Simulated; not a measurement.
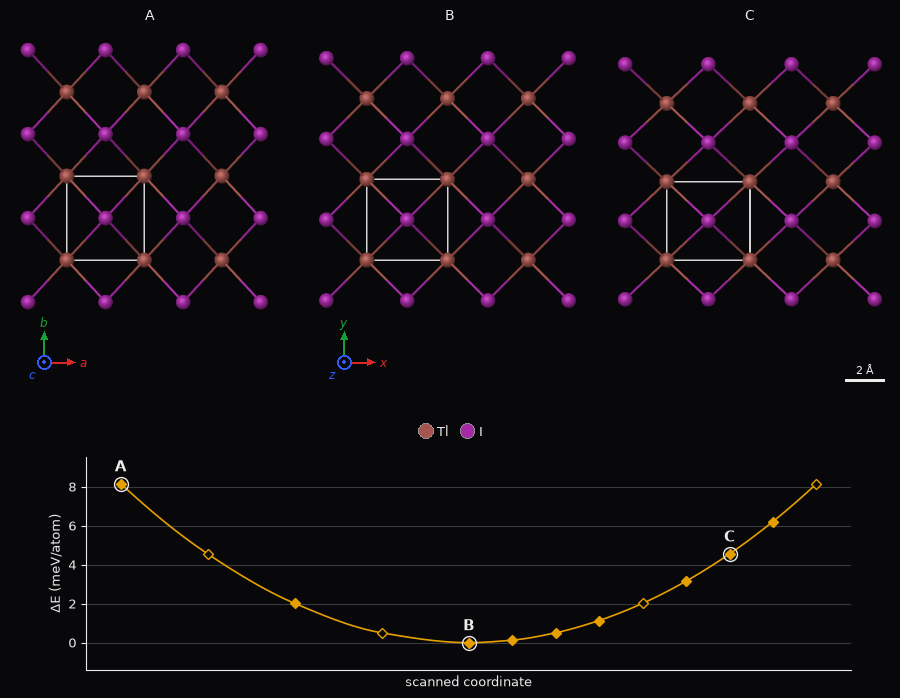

Frames of a one-coordinate scan of a crystal of TlI (Pm-3m). x, y and z are the Cartesian axes of the input. Hollow markers are points alike by symmetry, not computed again. A ball-and-stick model of the cell of the calculation, repeated 2 × 2 × 2 with one cell outlined, seen along the c axis.

Computed with an electronic-structure code, DFT LDA, scalar-relativistic, plane waves, PAW. Set-up: plane-wave cutoff 420 eV; k-point mesh 6 × 6 × 6; occupations gaussian; smearing width 0.05 eV; no spin polarisation. Energies (free energies at the smearing named) are counted from the cell as listed in its source, which wasn't relaxed.

What is being scanned?

The cell is strained along x and oppositely along y, with the atoms kept at their fractional coordinates. In the frames the strain is −0.04 (A), 0.00 (B), 0.03 (C). Of the computed points the lowest is at the strain 0.00, 0.0 meV/atom. At the ends of the scan the energy is 8.2 meV/atom (−0.04) and 8.2 meV/atom (0.04). The unrelaxed reference is under a pressure of −2.1 GPa. The distortion takes the space group from Pm-3m to Pmmm. At the strain −0.04 the cell of the drawing goes a 4.198 → 4.030 Å, b 4.198 → 4.366 Å.

Cost: 9 of the runs behind this (LDA single point; inputs of 2 atoms) took 1.4 to 5 s of wall time each (median 3.5 s), on one thread of virtual AMD Turin (Zen 5). Launch command: `dft run input.yaml --threads 1 --pin off --max-ram 2560MiB --backend cpu --events-out ev --progress --plain --runs-dir out`. The hosts were shared with other jobs. The program was a development build.
